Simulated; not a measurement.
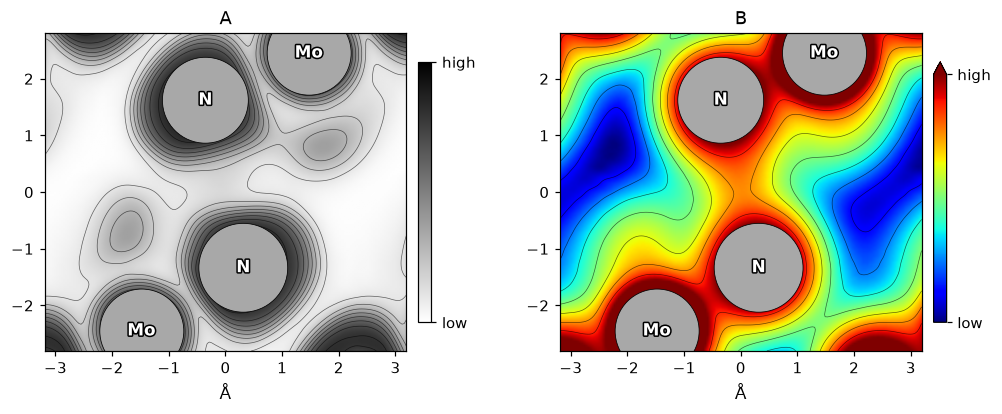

MoN2: 2 fields on the (11̄0) plane of the conventional cell, with unlabelled colour scales. Grey discs cover the atomic cores.

Space group P1; a structure from a database of computed crystals, not necessarily the ambient phase; changed on purpose from its base cell (atoms moved at random by about 0.05 A); not relaxed (largest force 1.2 eV/Å); computed pressure about −6 GPa in this cell.

These are results of Kohn-Sham DFT of a periodic cell, PBE, built-in PAW, not measurements.

```cif
data_structure
_symmetry_space_group_name_H-M 'P 1'
_symmetry_Int_Tables_number 1
_cell_length_a 3.7380
_cell_length_b 4.1853
_cell_length_c 5.6810
_cell_angle_alpha 110.965
_cell_angle_beta 109.208
_cell_angle_gamma 90.000
_cell_volume 77.67
loop_
_atom_site_label
_atom_site_type_symbol
_atom_site_fract_x
_atom_site_fract_y
_atom_site_fract_z
_atom_site_occupancy
Mo1 Mo 0.61980 0.31318 0.23732 1
Mo2 Mo 0.39020 0.69008 0.76496 1
N1 N 0.59311 0.84434 0.16693 1
N2 N 0.41894 0.16860 0.83327 1
N3 N 0.83466 0.55104 0.66175 1
N4 N 0.17737 0.46074 0.33903 1
```

Q: The panels show electron localisation function and valence pseudo-density in some order. Assign them.

A: Panel A: electron localisation function. Panel B: valence pseudo-density. From the grid: Mo–N (2.02 Å): ρ is about 0.9 e/Å³ halfway; the ELF peaks at about 0.80 in the valence shell of N, 0.6 Å from its nucleus, and drops to about 0.30 between the two atoms.

Time and hardware: the PBE single point behind this (6 atoms in its input) needed 34 s of wall time on 2 threads of Arm Neoverse V1, with a peak memory of 0.64 GiB. Launch command: `dft run input.yaml --threads 2 --pin off --max-ram 5120MiB --backend cpu --events-out ev --progress --plain --runs-dir out`. The host was shared with other jobs. The program was a development build.
